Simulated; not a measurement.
System: BaTiO₃, space group P4mm (No. 99).

The given structure:
```
Ba Ti O
1.0
     3.99980    0.00000    0.00000
     0.00000    3.99980    0.00000
     0.00000    0.00000    4.01800
Ba Ti O
1 1 3
Direct
  0.00000 0.00000 0.00000
  0.50000 0.50000 0.48200
  0.50000 0.50000 0.01600
  0.50000 0.00000 0.51500
  0.00000 0.50000 0.51500
```

How it was computed, with an electronic-structure code: periodic Kohn-Sham DFT of a crystal at fixed atoms, scaled to the stated factor times the given cell; pressure positive in compression. Level: PBEsol.

method all-electron PAW; relativity scalar; k mesh 7×7×7; occupations Fermi–Dirac; smearing width 0.08 eV; nucleus Gaussian.

V(given) is 12.86 Å³/atom.

Predict the pressure and largest field gradient Vzz against V/V(given). The V/V(given) takes the values 0.94, 0.98, 1.00, 1.01, 1.04.

The pressure falls from 7.9 GPa at V/V(given) 0.94 to −9.4 GPa at 1.04, and changes sign near 0.98. The largest field gradient Vzz rises from 2.018 1e21 V/m² at V/V(given) 0.94 to 2.845 1e21 V/m² at 1.04. The volume at zero pressure from a fit of the pressures is 12.6 Å³/atom. The bulk modulus from that fit is 178 GPa.

```json
{"V/V(given)": "0.94", "pressure (GPa)": "7.9", "largest field gradient Vzz (1e21 V/m²)": "2.018"}
{"V/V(given)": "0.98", "pressure (GPa)": "-0.2", "largest field gradient Vzz (1e21 V/m²)": "2.364"}
{"V/V(given)": "1.00", "pressure (GPa)": "-3.6", "largest field gradient Vzz (1e21 V/m²)": "2.529"}
{"V/V(given)": "1.01", "pressure (GPa)": "-5.2", "largest field gradient Vzz (1e21 V/m²)": "2.610"}
{"V/V(given)": "1.04", "pressure (GPa)": "-9.4", "largest field gradient Vzz (1e21 V/m²)": "2.845"}
```

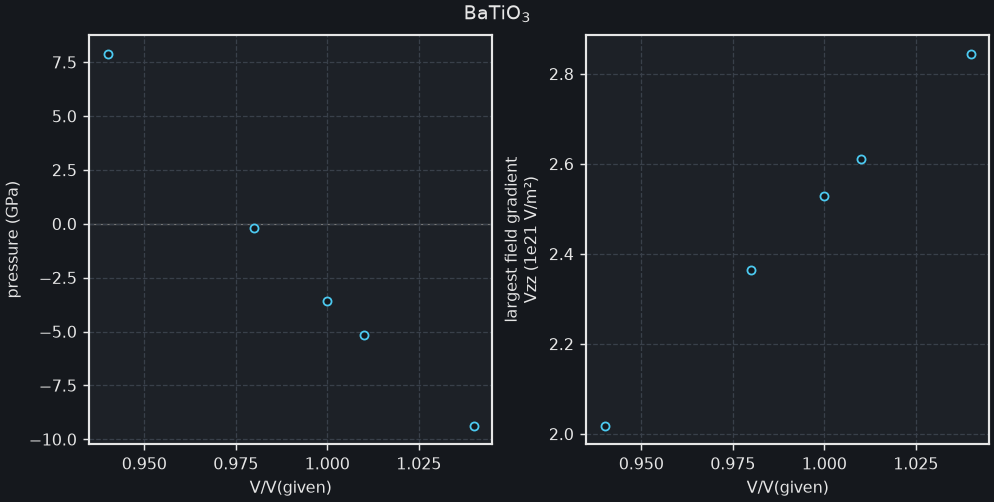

Note: field gradient without spin-orbit coupling on heavy atoms; no spin-orbit coupling on heavy atoms; the atomic fractions, and in a volume scan the shape, are frozen while scaling, which makes layered, chain and framework solids too stiff.

Cost: 5 timed runs behind this (inputs of 5 atoms) took 23 to 48 s of wall time each (median 27 s), on 2 threads of Arm Neoverse V2. Launch command: `dft run input.yaml --threads 2 --pin off --max-ram 8192MiB --backend cpu --events-out ev --progress --plain --runs-dir out`. The hosts were shared, and the program was a development build.
